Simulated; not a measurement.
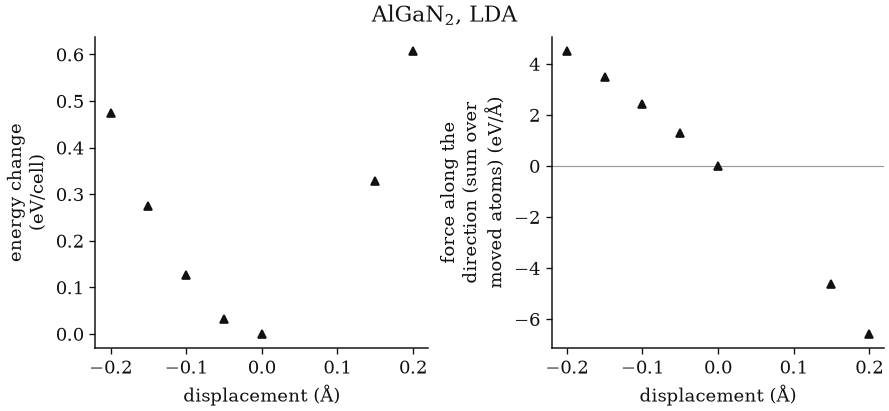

The picture above shows the energy change and force along the direction (sum over moved atoms) against displacement for AlGaN₂, space group P3m1 (No. 156).

Starting cell:
```
CELL_PARAMETERS angstrom
3.14528 0.00000 0.00000
-1.57264 2.72389 0.00000
0.00000 0.00000 5.09689
ATOMIC_POSITIONS crystal
Al 0.00000 0.00000 0.99926
Ga 0.66667 0.33333 0.49717
N 0.66667 0.33333 0.11180
N 0.00000 0.00000 0.62816
```

Method: all atoms of one element of a crystal moved along a line, all else fixed, by plane-wave density functional theory with PAW datasets, free energies less that of the undisturbed cell; scalar-relativistic. Level: LDA, no spin polarisation.

| setting | value |
| --- | --- |
| wave cutoff | 420 eV |
| k mesh | 12×12×6 |
| occupations | Gaussian |
| smearing width | 0.05 eV |
| k shift | (0, 0, 0) (mesh steps) |
| start | as given |
| moved element | N |
| direction | (−0.8258, −0.4768, −0.3012) (Cartesian unit vector) |

The points at displacement 0.050 Å, 0.100 Å and 0.175 Å are left out of the plot. What values does the calculation give there?

| displacement (Å) | energy change (eV/cell) | force along the direction (sum over moved atoms) (eV/Å) |
| --- | --- | --- |
| 0.050 | 0.0335 | −1.4 |
| 0.100 | 0.1398 | −2.9 |
| 0.175 | 0.4548 | −5.6 |

Caveats: reference crystal is not relaxed.

Run times: 10 of the runs behind this (LDA single point; inputs of 4 atoms) took 1.8 to 21 s of wall time each (median 15 s), on 1 to 2 threads of Intel Xeon 6975P-C (Granite Rapids) or Intel Xeon Platinum 8259CL (Skylake/Cascade Lake). Launch command of the longest: `dft run input.yaml --threads 1 --pin off --max-ram 2560MiB --backend cpu --events-out ev --progress --plain --runs-dir out`. The hosts were shared, and the program was a development build.
